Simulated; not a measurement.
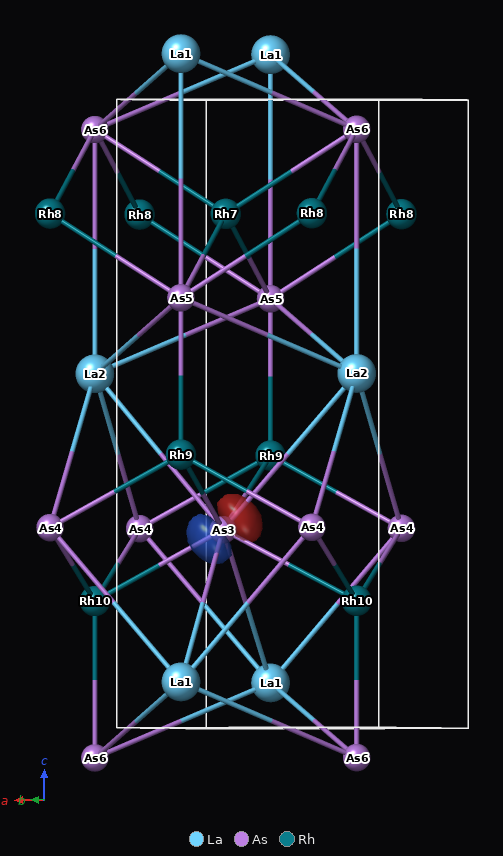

LaAs2Rh2: one atom of the 10-atom cell (and its periodic copies) was moved a little. Density after less density before, blue at +1 and red at −1 e/Å³, seen at an oblique angle; cell a = 4.35 Å, b = 4.35 Å, c = 9.87 Å, α = 90.00°, β = 90.00°, γ = 90.00°. The lobes lie largely inside the PAW sphere, where the density is a smoothed one.

Space group P4/nmm; spin-polarised. The cell comes from a database of computed structures, not from a measurement.

Theory: DFT PBE, scalar-relativistic, plane waves, PAW.

Find the displaced atom and its direction.

As3 moved towards the blue lobe, down and to the left in the picture. In the run the shift was 0.05 Å roughly along [2 1 −1] in the axes of the cell drawn.

What restoring force does the calculation give for this move?

The force on it changes by 0.56 eV/Å along the move, against it: a stiffness of about 11 eV/Å² for this sublattice shift.

Timing: of two timed runs behind this (inputs of 10 atoms), the shorter took 4.9 min of wall time and the longer 18 min, on 2 threads of Arm Neoverse N1. The hosts were shared, so the times are rough. The program was a development build.
